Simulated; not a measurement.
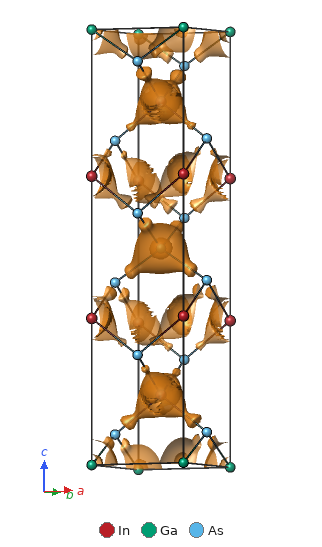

Figure. In2GaAs3. Density of the Kohn–Sham states from −6.5 to −4.3 eV about the Fermi level (the lower third of the occupied valence band), scaled to one electron a cell: orange surface at 0.015 1/Å³, in the conventional cell seen at an oblique angle.

Space group I-4m2. No gap opens at this level; semilocal functionals can close small gaps. The cell comes from a database of computed structures, not from a measurement.

Computed with DFT PBE, scalar-relativistic, plane waves, PAW.

Core electrons are frozen (PAW), so the fields are smoothed inside the atomic spheres.

Which atoms and orbitals make up these states?

Answer. Löwdin projections on the PAW files' atomic orbitals give As 4p (45 %), In 5s (30 %) and Ga 4s (15 %). In space (atomic cells sized by Bader volumes) the density divides as As about 50 %, In about 30 % and Ga about 15 %.

Run times: of two timed runs behind this (inputs of 6 atoms), the shorter needed 14 s of wall time and the longer 37 s, on 2 threads of Intel Xeon 6975P-C (Granite Rapids). The hosts were shared, and the program was a development build.
